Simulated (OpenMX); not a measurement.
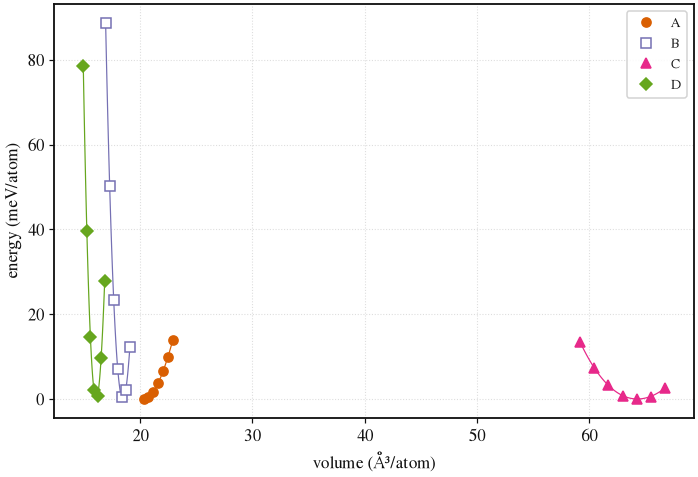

The figure shows the energy against volume, with one curve for each element, for Ba, Li, Mo and Ta (all in space group Im-3m (No. 229)). The labels are replaced by letters.

Calculation (OpenMX 3.8.5): DFT in numerical atomic orbitals with pseudopotentials, no spin polarisation; energies at scaled volumes of the given cell, shape and fractions fixed, counted from the fit's minimum, third-order Birch-Murnaghan fit. Level: PBE.

- occupations: Fermi–Dirac
- smearing width: 0.05 eV
- potentials: OpenMX 2013 PBE set

### Which letter stands for which compound?

A: Li; B: Ta; C: Ba; D: Mo.

Keep in mind: the fit and the printed pressures may not fully agree, or the minimum may lie near the end of the range (Li).

Timing: 28 of the runs behind this (PBE single point) needed 31 to 64 s of wall time each (median 43 s), on one thread of various AMD EPYC, Arm Neoverse and Intel Xeon processors. The hosts were shared, so the times are rough.
